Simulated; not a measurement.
Crystal: LiHF2, the input geometry of an electronic-structure calculation (not necessarily at equilibrium).

Space group R-3m:H (No. 166). a = 2.886 Å, b = 2.886 Å, c = 12.989 Å, α = 90.00°, β = 90.00°, γ = 120.00°
```csv
atom,site,symmetry,x,y,z
Li,3a,-3m,0.0000,0.0000,0.0000
H,3b,-3m,0.3333,0.6667,0.1667
F,6c,3m,0.3333,0.6667,0.0792
```

**What does its first Brillouin zone look like, and which path through it is standard?**

It has a rhombohedral lattice (hR; extended symbol hR1). The zone is a truncated octahedron in its combinatorial type: 14 faces (6 with 4 edges, 8 with 6 edges), 36 edges, 24 vertices. Path: Γ–T–H₂ | H₀–L–Γ–S₀ | S₂–F–Γ.

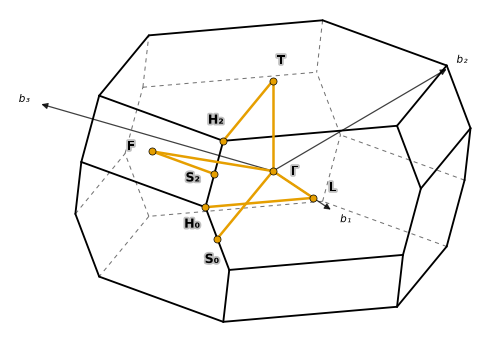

Labels and path follow the convention of Hinuma et al. (2017), as computed by seekpath; the arrows show the directions of the reciprocal primitive vectors b₁, b₂, b₃, in which coordinates are given; lengths include the factor 2π.

| point | k₁ | k₂ | k₃ | length of k (1/Å) |
| --- | --- | --- | --- | --- |
| Γ | 0 | 0 | 0 | 0.000 |
| T | 1/2 | 1/2 | 1/2 | 0.726 |
| L | 1/2 | 0 | 0 | 1.280 |
| F | 1/2 | 0 | 1/2 | 1.347 |
| S₀ | 0.346 | −0.346 | 0 | 1.505 |
| S₂ | 0.654 | 0 | 0.346 | 1.505 |
| H₀ | 1/2 | −0.191 | 0.191 | 1.528 |
| H₂ | 0.809 | 0.191 | 1/2 | 1.528 |

Cost: the LDA single point behind this (4 atoms in its input) took 2.1 s of wall time on one thread (processor not recorded). The program was a development build.
